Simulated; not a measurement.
# Single-point calculation of WN$_{2}$

WN$_{2}$ (3 atoms in the cell), computed with DFT, PBE, plane waves, PAW, no spin polarisation.

The structure derives from a Materials Project entry. Figures and captions count atoms from 1; the log counts them from 0 in places.

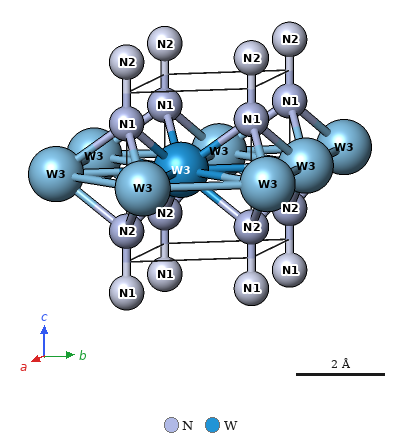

Fig. 1: The structure as given in the input (ball-and-stick view of the cell of the calculation, seen slightly off an axis; neighbours outside the cell are drawn fainter; atoms are numbered from 1 in the order of the input).

The input
```yaml
crystal:
  lattice:
    - [2.916410331183, -1.077350774764e-10, 0.0]
    - [-1.458205165498, 2.525685434718, 0.0]
    - [0.0, 0.0, 3.9011068697]
  atoms:
    - { symbol: "N", position: [-2.46716227707e-17, 0.0, 0.81824904] }
    - { symbol: "N", position: [-2.46716227707e-17, 0.0, 0.18175096] }
    - { symbol: W, position: [0.6666666666667, 0.3333333333333, 0.5] }
basis:
  ecutwfc: 420
  ecutrho_ratio: 4
kpoints:
  mp_grid: { grid: [14, 14, 10] }
hamiltonian:
  xc: pbe
scf:
  occupations: { method: fermi_dirac, width: 0.1 }
  algorithm: density_mixing
output:
  forces: true
  stress: true
```

Launched with:
```bash
dft run input.yaml --threads 4 --pin off --max-ram 9216MiB --backend cpu --events-out ev --progress --plain --runs-dir out
```

The program's output
```
Engine: dft, x86_64-unknown-linux-gnu
Pseudopotentials: kind: paw
Pseudopotential: N, paw, valence charge 5, recommended cutoff 420 eV (normal), N.paw
Pseudopotential: W, paw, valence charge 14, recommended cutoff 420 eV (normal), W.paw
Functional definition: PBE
  parameter kappa = 0.804
  parameter beta = 0.06672455060314922
  exchange = pbe_x(kappa = kappa, mu = beta*pi^2/3)
  correlation = pbe_c(beta = beta)
Crystal: 3 atoms, lattice volume = 28.735 Å³
Basis set: ecut = 420 eV, 565 PW (Γ), exchange–correlation on 40×40×54 points (8 copies of the dense FFT grid, shifted against one another)
Bands: 16, of which v1, the nominal top of the filled ones, is band 12 counted from 1 (11 counted from 0)
Symmetry: 12 space group operations
Space group: P-6m2 (ITA 187), of the structure as read, at distance tolerance 3.1e-5 Å
k-points: 144 of 1960 (time reversal used)
Non-local potential: N, projectors of the file, l = 0: 2, l = 1: 2, l = 2: 1
Non-local potential: W, projectors of the file, l = 0: 3, l = 1: 2, l = 2: 2, l = 3: 1
PAW form: soft (Blöchl's): semilocal exchange-correlation on the pseudo side does not see the compensation charge
PAW one-centre angular grid: N, 110 points (default); XC on 64 Gauss nodes
PAW one-centre angular grid: W, 590 points (default); XC on 64 Gauss nodes
Initial density: superposition of atomic densities (neutral atoms: chi_scale 0, normalization atom), corrected by the library's trained network
Initial wavefunctions: pseudopotential atomic-orbital guess
Functional: x = pbe(κ = 0.804, μ = 0.2195149727645171), c = pbe(β = 0.06672455060314922)
SCF iter   1: F=—  HF=-11153.612164 eV  |F-HF|=—  |Δ(HF+E_count)|=         —  Δρ=1.05e-2  dr2=1.62e-2  ethr=1.77e-3  ⟨swp⟩=5.8  Hψ=12127  notcnv=0
preconditioner: auto → none  [insulator: Δε(μ)=1.220 eV  Ē_g=11.862 eV  σ=0.100 eV  W_gap=0.99  n_scr=8 (ndim 8)  ℏωp=27.7 eV  f_vac=0.001  D(μ)=0.00/eV (n_scr^D=0)  ε∞_Penn≈6.5]
SCF iter   2: F=—  HF=-11153.612343 eV  |F-HF|=—  |Δ(HF+E_count)|=   1.79e-4  Δρ=5.05e-3  dr2=2.85e-3  ethr=6.74e-5  ⟨swp⟩=1.0  Hψ=3456  notcnv=0
SCF iter   3: F=—  HF=-11153.613090 eV  |F-HF|=—  |Δ(HF+E_count)|=   7.47e-4  Δρ=5.85e-4  dr2=6.50e-5  ethr=1.19e-5  ⟨swp⟩=1.8  Hψ=2873  notcnv=0
SCF iter   4: F=—  HF=-11153.613083 eV  |F-HF|=—  |Δ(HF+E_count)|=   6.75e-6  Δρ=1.24e-4  dr2=1.15e-6  ethr=2.71e-7  ⟨swp⟩=2.0  Hψ=3312  notcnv=0
iter 5 did not close the SCF: its close was put off for the readings that it lacked (scf_convergence_deferred on its scf_iter line)
SCF iter   5: F=-11153.613085 eV  HF=-11153.613085 eV  |F-HF|=2.78e-8  |Δ(HF+E_count)|=   1.38e-6  Δρ=2.27e-5  dr2=3.89e-8  ethr=4.77e-9  ⟨swp⟩=2.0  Hψ=3847  notcnv=0
SCF iter   6: F=-11153.613085 eV  HF=-11153.613085 eV  |F-HF|=4.91e-10  |Δ(HF+E_count)|=   3.34e-8  Δρ=3.31e-6  dr2=1.21e-9  ethr=1.62e-10  ⟨swp⟩=2.9  Hψ=8369  notcnv=0
SCF 1 converged in 6 iterations: F = -11153.613085 eV  dr2 = 1.21e-9
  greatest PAW one-centre occupation: 1.000 electrons in one spin orbital (limit 2), on the W atom at site 2 (counted from 0), in its partial waves of l = 0
SCF converged after 6 iterations
Free energy (F): -11153.613085 eV
Harris-Foulkes:  -11153.613085 eV  (|F-HF|=4.91e-10)
Internal energy: -11153.613029 eV  (E = F + TS)
E sigma→0 (E₀):  -11153.613057 eV
Entropy (-TS):   -0.000056 eV (-0.019 meV/atom)
Fermi energy:    18.151424 eV
--- Per-component energies (eV) ---
  E_band       = -87.283906
  E_kinetic    = 715.500503
  E_local      = -1062.699877  (includes V_loc(G=0)·N_el)
  E_nonlocal   = 90.145608
  E_hartree    = 362.409265
  E_xc         = -387.452504
  E_vxc        = -392.073278  (∫ρ·V_xc dr)
  E_paw        = -8816.777489  (= ΣΔE_a)
  E_vpaw       = -162.974949  (= ΣTr[D̂ρ^β])
  E_aug_tail   = 0.000148  (compensation charges beyond the density's cutoff)
  E_ewald      = -2054.738683
  E_smearing   = -0.000056  (= −TS)
  E_closure    = 0.000000  (closes the sum)
  Σ components = -11153.613085   (vs F -11153.613085, Δ=0.00e0)
--- Forces (eV/Å), atoms counted from 1 ---
  atom   1  N      0.00000000    -0.00000000     0.03831165
  atom   2  N      0.00000000    -0.00000000    -0.03831165
  atom   3  W     -0.00000000    -0.00000000     0.00000000
  max |Σ_I F_I| component: 2.41e-16 eV/Å
--- Stress (GPa, compression-positive) ---
        3.022256      -0.000000       0.000000
        0.000000       3.022256       0.000000
        0.000000       0.000000       3.988109
  P = ⅓ Tr σ = 3.3442 GPa (33.442 kbar)
```

Summary

- outcome: converged
- space group (tolerance 0.01 Å): P-6m2 (187)
- electrons treated: 24
- free energy: −11153.6131 eV
- Fermi energy: 18.151 eV
- pressure: 3.34 GPa
- largest force (length of the vector): 0.038 eV/Å
- hardware: 4 threads of Intel Xeon @ 2.50GHz (Skylake/Cascade Lake), 189 GiB of memory available, shared host
- wall time: 3.5 s (CPU time 10 s)
- peak memory: 0.41 GiB

Settings chosen away from the usual ones: scf.occupations.method = "fermi_dirac", scf.occupations.width = 0.1, scf.algorithm = "density_mixing". Spin–orbit coupling is left out, which matters for W.
